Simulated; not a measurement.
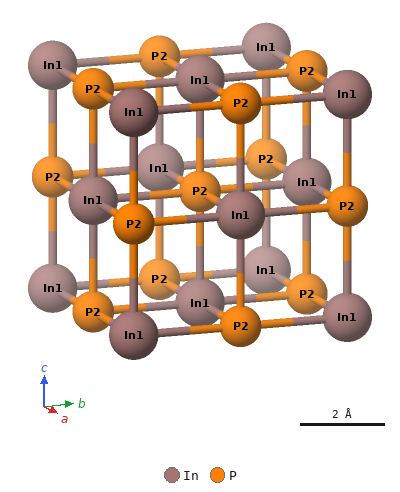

**Figure 1.** The structure as given in the input (ball-and-stick view of the cell 4 times as large as that of the calculation, set on its symmetry axes, seen slightly off an axis; atoms are numbered from 1 in the order of the input). An atom can appear more than once, as a periodic image. Near neighbours in the periodic cell (some may lie outside the picture): In has 6 P at 2.73 Å; P has 6 In at 2.73 Å.

Run report: InP, geometry relaxation

System: InP (Fm-3m, 2 atoms in the cell).
Method: DFT PBEsol, scalar-relativistic, plane waves, PAW, no spin polarisation.

The structure derives from an entry of the Crystallography Open Database. Figures and captions count atoms from 1; the log counts them from 0 in places.

The program's output:
```
Engine: dft, aarch64-unknown-linux-gnu
Pseudopotentials: kind: paw
Pseudopotential: In, paw, valence charge 13, recommended cutoff 420 eV (normal), In.paw
Pseudopotential: P, paw, valence charge 5, recommended cutoff 420 eV (normal), P.paw
Functional definition: PBEsol
  exchange = pbesol_x
  correlation = pbesol_c
Crystal: 2 atoms, lattice volume = 40.614 Å³
Basis set: ecut = 420 eV, 821 PW (Γ), exchange–correlation on 54×54×54 points (8 copies of the dense FFT grid, shifted against one another)
Bands: 13, of which v1, the nominal top of the filled ones, is band 9 counted from 1 (8 counted from 0)
Symmetry: 48 space group operations
Space group: Fm-3m (ITA 225), of the structure as read, at distance tolerance 3.4e-5 Å
k-points: 104 of 2744
Non-local potential: In, projectors of the file, l = 0: 2, l = 1: 2, l = 2: 2, l = 3: 2
Non-local potential: P, projectors of the file, l = 0: 2, l = 1: 2, l = 2: 2
PAW form: soft (Blöchl's): semilocal exchange-correlation on the pseudo side does not see the compensation charge
PAW frozen core: In, regenerated for the run's functional, and the local potential with it (the file was generated under x = pbe(κ = 0.804, μ = 0.2195149727645171), c = pbe(β = 0.06672455060314922))
PAW frozen core: P, regenerated for the run's functional, and the local potential with it (the file was generated under x = pbe(κ = 0.804, μ = 0.2195149727645171), c = pbe(β = 0.06672455060314922))
PAW one-centre angular grid: In, 590 points (default); XC on 64 Gauss nodes
PAW one-centre angular grid: P, 110 points (default); XC on 64 Gauss nodes
Initial density: superposition of atomic densities (neutral atoms: chi_scale 0, normalization atom), corrected by the library's trained network
Initial wavefunctions: pseudopotential atomic-orbital guess
Functional: x = pbesol(κ = 0.804, μ = 0.12345679012345678), c = pbesol(β = 0.046)
SCF iter   1: F=—  HF=-6265.519265 eV  |F-HF|=—  |Δ(HF+E_count)|=         —  Δρ=6.86e-3  dr2=3.06e-2  ethr=1.77e-3  ⟨swp⟩=5.8  Hψ=8485  notcnv=0
preconditioner: auto → Kerker (q_TF=auto, 2.382 Å⁻¹)  [metal: Δε(μ)=0.042 eV  Ē_g=14.881 eV  σ=0.100 eV  W_gap=0.22  n_scr=14 (ndim 8)  ℏωp=24.7 eV  f_vac=0.000  D(μ)=1.19/eV (n_scr^D=14)]
SCF iter   2: F=—  HF=-6265.510765 eV  |F-HF|=—  |Δ(HF+E_count)|=   8.50e-3  Δρ=3.95e-3  dr2=9.18e-3  ethr=1.70e-4  ⟨swp⟩=1.4  Hψ=2248  notcnv=0
SCF iter   3: F=—  HF=-6265.507955 eV  |F-HF|=—  |Δ(HF+E_count)|=   2.81e-3  Δρ=1.12e-3  dr2=3.26e-4  ethr=5.10e-5  ⟨swp⟩=3.0  Hψ=2494  notcnv=0
SCF iter   4: F=—  HF=-6265.507881 eV  |F-HF|=—  |Δ(HF+E_count)|=   7.38e-5  Δρ=4.64e-4  dr2=6.35e-5  ethr=1.81e-6  ⟨swp⟩=2.0  Hψ=2136  notcnv=0
SCF iter   5: F=—  HF=-6265.507895 eV  |F-HF|=—  |Δ(HF+E_count)|=   1.33e-5  Δρ=1.47e-4  dr2=7.66e-6  ethr=3.53e-7  ⟨swp⟩=2.2  Hψ=2181  notcnv=0
SCF iter   6: F=—  HF=-6265.507894 eV  |F-HF|=—  |Δ(HF+E_count)|=   1.11e-6  Δρ=3.47e-5  dr2=5.56e-7  ethr=4.26e-8  ⟨swp⟩=2.1  Hψ=2179  notcnv=0
SCF iter   7: F=-6265.507894 eV  HF=-6265.507894 eV  |F-HF|=5.42e-9  |Δ(HF+E_count)|=   9.46e-8  Δρ=3.90e-6  dr2=9.22e-9  ethr=5.56e-10  ⟨swp⟩=11.0  Hψ=10141  notcnv=0
SCF 1 converged in 7 iterations: F = -6265.507894 eV  dr2 = 9.22e-9
  greatest PAW one-centre occupation: 0.982 electrons in one spin orbital (limit 2), on the In atom at site 0 (counted from 0), in its partial waves of l = 2
relax step   1: F+E_penalty+E_count = -6265.50789352 eV  Δ(F+E_penalty+E_count) = +0.000e0 eV  max|allowed force component| = 1.841e-30 eV/Å  Δτ_max = 0.0000 Å  P = +0.124 GPa  Ω = 40.614 Å³  (7 SCF iters, dr2 threshold 1.00e-7 eV, accepted)
Crystal: 2 atoms, lattice volume = 40.710 Å³
Initial density: handed on by an earlier stage of this run
Initial wavefunctions: those handed on with the density
iter 1 solved again at ethr=5.22e-8 eV; its pass at ethr=3.10e-3 eV (dr2=9.39e-6 eV) is discarded
SCF iter   1: F=—  HF=-6265.507883 eV  |F-HF|=—  |Δ(HF+E_count)|=         —  Δρ=1.10e-4  dr2=9.06e-6  ethr=5.22e-8  ⟨swp⟩=2.9  Hψ=9380  notcnv=0
preconditioner: auto → Kerker (q_TF=auto, 2.381 Å⁻¹)  [metal: Δε(μ)=0.022 eV  Ē_g=14.857 eV  σ=0.100 eV  W_gap=0.13  n_scr=14 (ndim 8)  ℏωp=24.7 eV  f_vac=0.000  D(μ)=1.23/eV (n_scr^D=14)]
SCF iter   2: F=—  HF=-6265.507881 eV  |F-HF|=—  |Δ(HF+E_count)|=   1.70e-6  Δρ=5.84e-5  dr2=2.34e-6  ethr=5.03e-8  ⟨swp⟩=1.1  Hψ=1365  notcnv=0
SCF iter   3: F=—  HF=-6265.507881 eV  |F-HF|=—  |Δ(HF+E_count)|=   5.71e-7  Δρ=1.22e-5  dr2=6.74e-8  ethr=1.30e-8  ⟨swp⟩=2.0  Hψ=1625  notcnv=0
SCF iter   4: F=-6265.507881 eV  HF=-6265.507881 eV  |F-HF|=4.58e-10  |Δ(HF+E_count)|=   1.13e-8  Δρ=3.08e-6  dr2=4.81e-9  ethr=2.14e-10  ⟨swp⟩=10.0  Hψ=9136  notcnv=0
SCF 2 converged in 4 iterations: F = -6265.507881 eV  dr2 = 4.81e-9
relax step   2: F+E_penalty+E_count = -6265.50788054 eV  Δ(F+E_penalty+E_count) = +1.298e-5 eV  max|allowed force component| = 8.217e-31 eV/Å  Δτ_max = 0.0000 Å  P = -0.076 GPa  Ω = 40.710 Å³  energy of the carried Pulay correction = -2.728e-5 eV  (4 SCF iters, dr2 threshold 3.85e-8 eV, accepted)
Crystal: 2 atoms, lattice volume = 40.673 Å³
iter 1 solved again at ethr=7.46e-9 eV; its pass at ethr=3.10e-3 eV (dr2=1.34e-6 eV) is discarded
SCF iter   1: F=—  HF=-6265.507900 eV  |F-HF|=—  |Δ(HF+E_count)|=         —  Δρ=4.18e-5  dr2=1.34e-6  ethr=7.46e-9  ⟨swp⟩=2.9  Hψ=9379  notcnv=0
preconditioner: auto → Kerker (q_TF=auto, 2.382 Å⁻¹)  [metal: Δε(μ)=0.022 eV  Ē_g=14.860 eV  σ=0.100 eV  W_gap=0.13  n_scr=14 (ndim 8)  ℏωp=24.7 eV  f_vac=0.000  D(μ)=1.23/eV (n_scr^D=14)]
SCF iter   2: F=—  HF=-6265.507900 eV  |F-HF|=—  |Δ(HF+E_count)|=   1.31e-7  Δρ=2.17e-5  dr2=3.30e-7  ethr=7.46e-9  ⟨swp⟩=1.1  Hψ=1363  notcnv=0
SCF iter   3: F=-6265.507900 eV  HF=-6265.507900 eV  |F-HF|=1.05e-9  |Δ(HF+E_count)|=   9.20e-8  Δρ=4.24e-6  dr2=8.23e-9  ethr=8.07e-11  ⟨swp⟩=9.3  Hψ=10235  notcnv=0
SCF 3 converged in 3 iterations: F = -6265.507900 eV  dr2 = 8.23e-9
  Residual-converged pass: ⟨swp⟩=1.1  Hψ=1778  notcnv=0  max |occ|·‖R‖ = 7.1e-9 eV (tolerance 1.0e-8 eV)  dr2=8.23e-9  dr2_onsite=3.28e-10  max |Δocc| = 7.0e-12
relax step   3: F+E_penalty+E_count = -6265.50789967 eV  Δ(F+E_penalty+E_count) = -1.913e-5 eV  max|allowed force component| = 4.076e-30 eV/Å  Δτ_max = 0.0000 Å  P = -0.000 GPa  Ω = 40.673 Å³  energy of the carried Pulay correction = -1.689e-5 eV  (3 SCF iters, dr2 threshold 1.45e-8 eV, accepted)
Initial wavefunctions: pseudopotential atomic-orbital guess (no wavefunctions were taken with the density)
iter 1 solved again at ethr=9.39e-7 eV; its pass at ethr=3.10e-3 eV (dr2=1.69e-4 eV) is discarded
SCF iter   1: F=—  HF=-6265.507919 eV  |F-HF|=—  |Δ(HF+E_count)|=         —  Δρ=6.65e-6  dr2=1.36e-8  ethr=9.39e-7  ⟨swp⟩=3.0  Hψ=11807  notcnv=0
eigensolver tolerance schedule: the retry pair's looser diagonalisation over-reported the residual by 12434.35 of it (diagonalisation noise at an unbounded share of the residual, at the tolerance the schedule requests for it); recorded, not acted on — ethr = c·dr2/N_el stays at c = 1.0e-1
SCF iter   2: F=—  HF=-6265.507919 eV  |F-HF|=—  |Δ(HF+E_count)|=   7.55e-7  Δρ=3.18e-6  dr2=3.32e-9  ethr=7.55e-11  ⟨swp⟩=4.0  Hψ=3318  notcnv=0
SCF iter   3: F=—  HF=-6265.507919 eV  |F-HF|=—  |Δ(HF+E_count)|=  2.55e-10  Δρ=1.90e-6  dr2=1.38e-9  ethr=1.84e-11  ⟨swp⟩=1.3  Hψ=1386  notcnv=0
SCF iter   4: F=—  HF=-6265.507919 eV  |F-HF|=—  |Δ(HF+E_count)|=  3.55e-10  Δρ=4.64e-7  dr2=4.76e-11  ethr=7.67e-12  ⟨swp⟩=2.7  Hψ=1977  notcnv=0
SCF iter   5: F=-6265.507919 eV  HF=-6265.507919 eV  |F-HF|=9.09e-13  |Δ(HF+E_count)|=    0.00e0  Δρ=5.53e-8  dr2=1.61e-12  ethr=1.00e-12  ⟨swp⟩=7.3  Hψ=7251  notcnv=0
SCF 4 converged in 5 iterations: F = -6265.507919 eV  dr2 = 1.61e-12
relax step   4: F+E_penalty+E_count = -6265.50791928 eV  Δ(F+E_penalty+E_count) = -1.961e-5 eV  max|allowed force component| = 1.454e-30 eV/Å  Δτ_max = 0.0000 Å  P = -0.000 GPa  Ω = 40.673 Å³  stress off target by 1.34e-4 GPa  SCF on the basis re-selected at this cell (its energy is not comparable with the rows above)  (5 SCF iters)
```

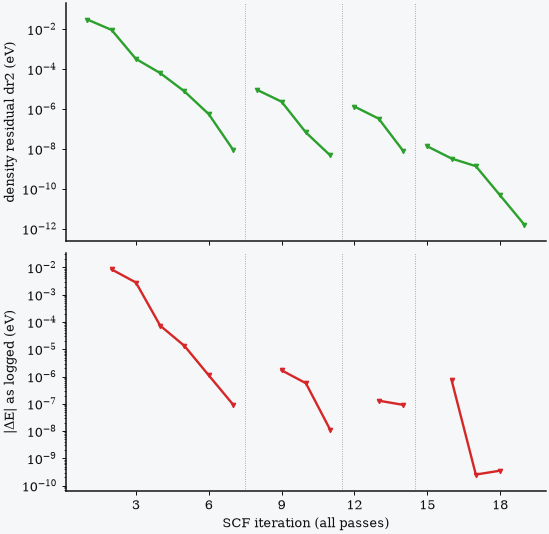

**Figure 2.** Convergence of the self-consistent field: density residual dr2 and size of the energy change against the SCF iteration. The dotted lines part the SCF passes of the relaxation: geometry steps, rejected trials and re-solves on a re-selected basis. The passes take 7, 4, 3 and 5 iterations.

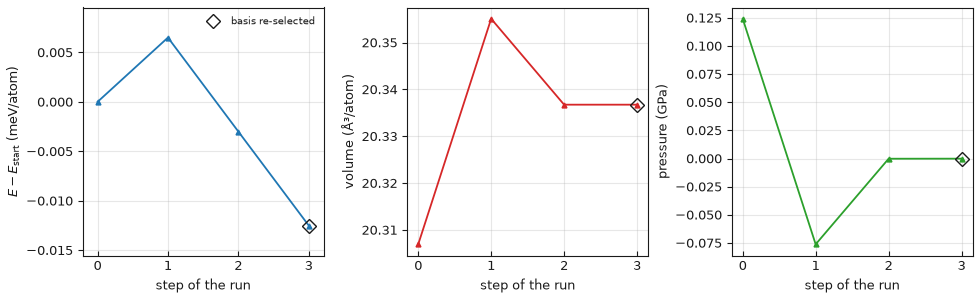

**Figure 3.** Progress of the relaxation, step by step (the first geometry is step 0 here and step 1 in the log). No atom moves by more than 0.005 Å relative to the cell. Over 2 geometry steps the energy falls by next to nothing (0.0 meV per atom). All forces vanish by symmetry, so only the cell relaxes. The pressure goes from 0.12 to 0.00 GPa. A last SCF at the same geometry on a re-selected plane-wave basis shifts the energy by next to nothing (0.0 meV per atom).

```
basis re-selected at this cell: Δ(F+E_penalty+E_count) = -1.961e-5 eV, ΔP = +0.000 GPa vs the last step (what re-selecting the basis moved, of the pressure what is left beyond the Pulay correction that the steps carried, after the strain that the cell walked since its last selection, with what the two solves' SCF thresholds leave and, on support functions, any second-order correction that the steps lacked; it is no measure of the basis error at this ecutwfc). This SCF's stress stands 1.34e-4 GPa from its target on what of the cell is left free (relax.cell.stress_tol is 5.00e-2 GPa) and its largest allowed force component is 1.45e-30 eV/Å (relax.f_tol is 5.00e-3 eV/Å): within both
SCF converged after 5 iterations
Free energy (F): -6265.507919 eV
Harris-Foulkes:  -6265.507919 eV  (|F-HF|=9.09e-13)
Internal energy: -6265.501787 eV  (E = F + TS)
E sigma→0 (E₀):  -6265.504853 eV
Entropy (-TS):   -0.006132 eV (-3.066 meV/atom)
Fermi energy:    9.668209 eV
--- Per-component energies (eV) ---
  E_band       = -5.334045
  E_kinetic    = 313.212531
  E_local      = -1168.152496  (includes V_loc(G=0)·N_el)
  E_nonlocal   = 403.030266
  E_hartree    = 459.227149
  E_xc         = -274.443537
  E_vxc        = -160.616632  (∫ρ·V_xc dr)
  E_paw        = -4638.745579  (= ΣΔE_a)
  E_vpaw       = -311.262005  (= ΣTr[D̂ρ^β])
  E_aug_tail   = 0.000029  (compensation charges beyond the density's cutoff)
  E_ewald      = -1359.912148
  E_core_change = 0.281999  (= ΣΔE_core)
  E_smearing   = -0.006132  (= −TS)
  E_closure    = 0.000000  (closes the sum)
  Σ components = -6265.507919   (vs F -6265.507919, Δ=0.00e0)
--- Forces (eV/Å), atoms counted from 1 ---
  atom   1  In     0.00000000    -0.00000000     0.00000000
  atom   2  P      0.00000000    -0.00000000    -0.00000000
  max |Σ_I F_I| component: 3.94e-30 eV/Å
--- Stress (GPa, compression-positive) ---
       -0.000134      -0.000000      -0.000000
       -0.000000      -0.000134      -0.000000
       -0.000000      -0.000000      -0.000134
  P = ⅓ Tr σ = -0.0001 GPa (-0.001 kbar)
--- Band table (eV; the first three rows and the last of 104) ---
  k-point 0: bands = ["-4.4985", "-4.4985", "-4.4730", "-4.4730", "-4.4730", "-2.6539", "9.3955", "9.3955", "9.3955", "10.5244", "16.7458", "16.7458", "16.7458"]
  k-point 1: bands = ["-4.5012", "-4.5012", "-4.4733", "-4.4693", "-4.4693", "-2.5867", "8.6117", "9.4070", "9.4070", "11.2045", "16.2927", "16.7181", "16.7181"]
  k-point 2: bands = ["-4.5105", "-4.5105", "-4.4745", "-4.4569", "-4.4569", "-2.3866", "7.4125", "9.4436", "9.4436", "12.0426", "15.6586", "16.1209", "16.1209"]
  k-point 103: bands = ["-4.7779", "-4.5003", "-4.4678", "-4.4236", "-4.3396", "0.8897", "4.8608", "5.2915", "5.8693", "11.8379", "14.7766", "15.7256", "17.0762"]
--- Relaxed structure (3 steps of the walk, 3 accepted, 1 SCFs on fresh bases) ---
  F+E_penalty+E_count = -6265.50791928 eV   max|allowed force component| = 1.454e-30 eV/Å   (the final SCF, on the basis selected at the relaxed cell)
  cell:  # Å, volume = 40.6735 Å³
    - [-1.0700260286856711e-33, 2.729566963454415, 2.729566963454415]
    - [2.729566963454415, -4.458450528783641e-34, 2.729566963454415]
    - [2.729566963454415, 2.729566963454415, -1.2611024799192556e-33]
  atoms:
    - { symbol: In, position: [1.8383484301794254e-37, -1.1489677688675223e-37, -2.987316199037334e-37] }
    - { symbol: P, position: [0.5, 0.5, 0.5] }
```

Trajectory as extended XYZ (Å, eV, eV/Å), 4 frames, from step=1 to step=4:
```
2
Lattice="0.0000 2.7282 2.7282 2.7282 0.0000 2.7282 2.7282 2.7282 0.0000" Properties=species:S:1:pos:R:3:forces:R:3 step=1 energy=-6265.50789 pressure_GPa=0.12
In    0.0000    0.0000    0.0000    0.0000   0.0000   0.0000
P     2.7282    2.7282    2.7282    0.0000   0.0000   0.0000
2
Lattice="0.0000 2.7304 2.7304 2.7304 0.0000 2.7304 2.7304 2.7304 0.0000" Properties=species:S:1:pos:R:3:forces:R:3 step=2 energy=-6265.50788 pressure_GPa=-0.08
In    0.0000    0.0000    0.0000    0.0000   0.0000   0.0000
P     2.7304    2.7304    2.7304    0.0000   0.0000   0.0000
2
Lattice="0.0000 2.7296 2.7296 2.7296 0.0000 2.7296 2.7296 2.7296 0.0000" Properties=species:S:1:pos:R:3:forces:R:3 step=3 energy=-6265.50790 pressure_GPa=-0.00
In    0.0000    0.0000    0.0000    0.0000   0.0000   0.0000
P     2.7296    2.7296    2.7296    0.0000   0.0000   0.0000
2
Lattice="0.0000 2.7296 2.7296 2.7296 0.0000 2.7296 2.7296 2.7296 0.0000" Properties=species:S:1:pos:R:3:forces:R:3 step=4 energy=-6265.50792 pressure_GPa=-0.00
In    0.0000    0.0000    0.0000    0.0000   0.0000   0.0000
P     2.7296    2.7296    2.7296    0.0000   0.0000   0.0000
```

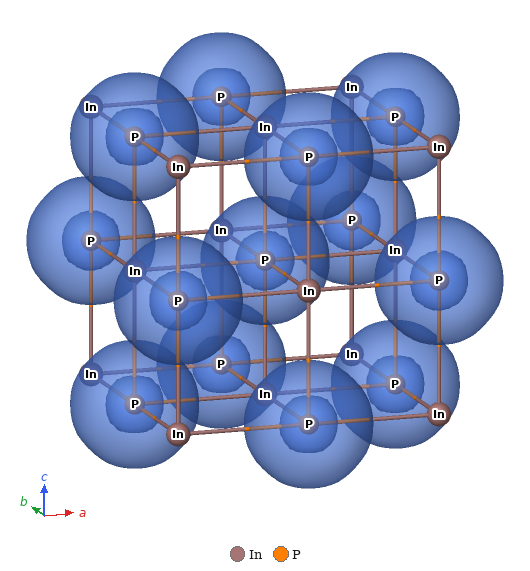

**Figure 4.** Isosurface of the electron localisation function at 0.6 (blue), seen slightly off an axis. Core shells and regions of very low density are left out. Sticks mark near contacts. The outline is the cell set on symmetry axes. Profiles from the grid: In–P (2.73 Å): the ELF peaks at about 0.85 in the valence shell of P, 0.9 Å from its nucleus, and drops to about 0.20 between the two atoms. In a PAW calculation such maps are meaningful between the atoms, not at the nuclei.

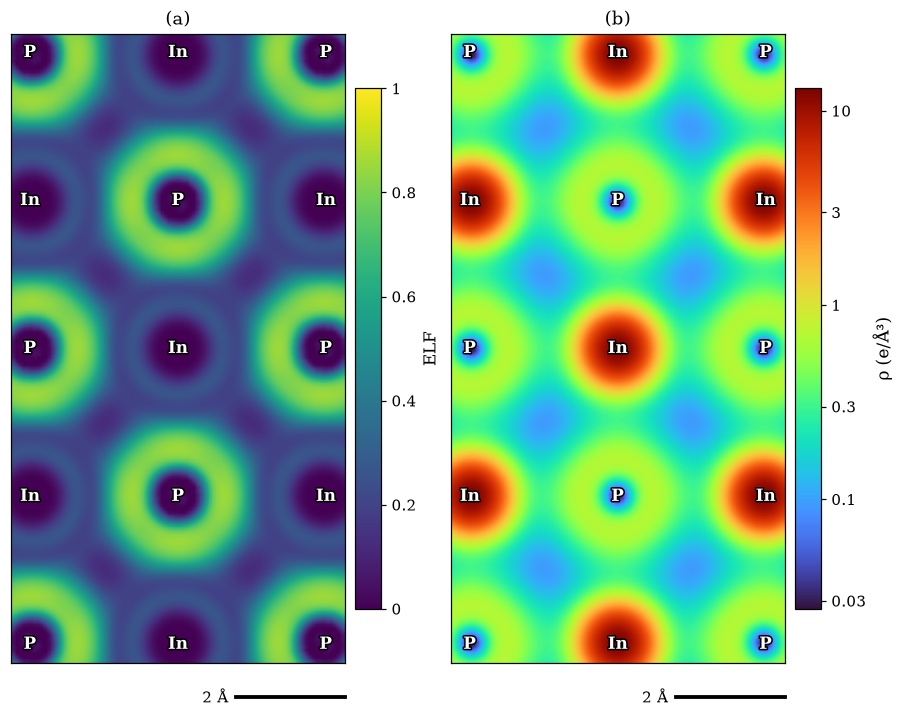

**Figure 5.** (a) ELF; (b) valence pseudo-density on the (100) plane of the conventional cell. The section cuts through In and P sites. In–P (2.73 Å): ρ at the midpoint is about 0.31 e/Å³; the ELF peaks at about 0.85 in the valence shell of P, 0.9 Å from its nucleus, and drops to about 0.20 between the two atoms. Away from the nuclei the density in this plane falls to 0.09 e/Å³ at its lowest.

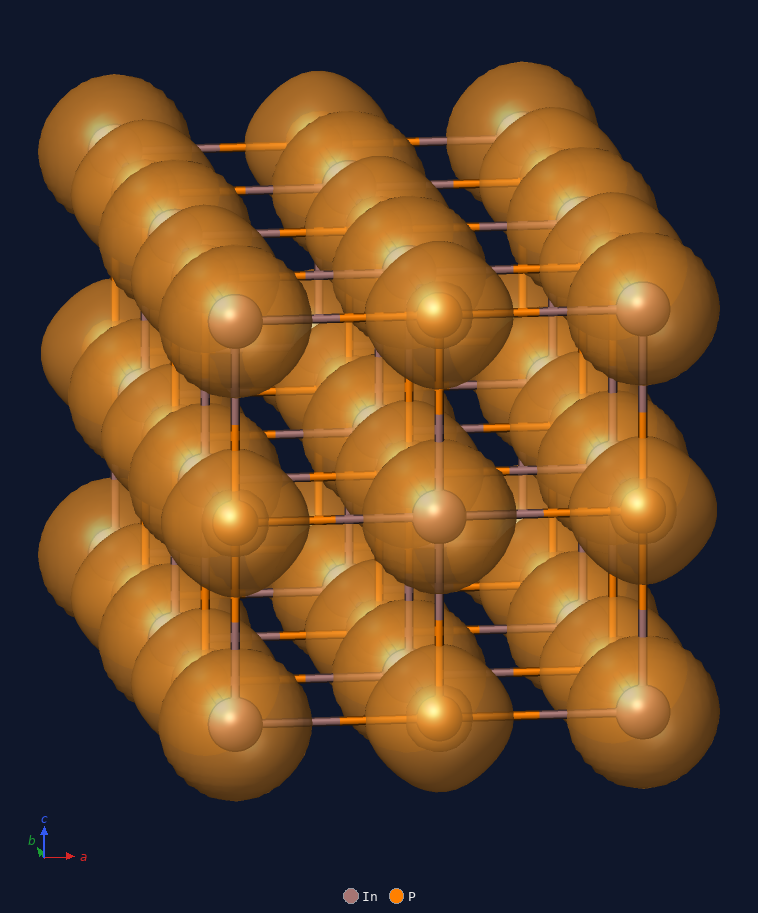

**Figure 6.** Isosurface of the valence pseudo-density at 0.5 e/Å³ (orange), seen at an oblique angle. Sticks mark near contacts. The outline is the cell set on symmetry axes. At this value the density breaks into separate islands; it holds about 65 % of the electrons treated as valence (semicore included). It is pinched off along the In–P (2.73 Å) contacts. On the grid the lowest density along these lines, outside the cores, is 0.31 e/Å³ (In–P, 2.73 Å).

The run was set up as follows.

The input:
```yaml
crystal:
  lattice:
    - [0.0, 2.7282328427, 2.7282328427]
    - [2.7282328427, 0.0, 2.7282328427]
    - [2.7282328427, 2.7282328427, 0.0]
  atoms:
    - { symbol: In, position: [0.0, 0.0, 0.0] }
    - { symbol: P, position: [0.5, 0.5, 0.5] }
basis:
  ecutwfc: 420
kpoints:
  mp_grid: { grid: [14, 14, 14] }
hamiltonian:
  xc: pbesol
scf:
  occupations: { method: gaussian, width: 0.1 }
output:
  forces: true
  stress: true
  eigenvalues: true
  write_density: true
  write_potential: true
  elf: true
  volumetric_format: npy
relax:
  adjacent_minimum: "off"
  f_tol: 0.005
  max_steps: 80
  cell: { stress_tol: 0.05 }
```

Command:
```bash
dft run input.yaml --threads 2 --pin off --max-ram 5120MiB --backend cpu --events-out ev --progress --plain --runs-dir out
```

Key numbers:

- outcome: converged
- space group (tolerance 0.01 Å): Fm-3m (225)
- electrons treated: 18
- free energy: −6265.5079 eV
- Fermi energy: 9.668 eV
- gap on the k-point mesh: none (metallic)
- pressure: 0.00 GPa
- final volume: 40.67 Å³
- largest force (length of the vector) at the end: under 0.001 eV/Å
- final cell: a = 3.860 Å, b = 3.860 Å, c = 3.860 Å, α = 60.00°, β = 60.00°, γ = 60.00°
- hardware: 2 threads of Arm Neoverse V1, 24 GiB of memory available, shared host
- wall time: 8.7 s (CPU time 17 s)
- peak memory: 0.36 GiB
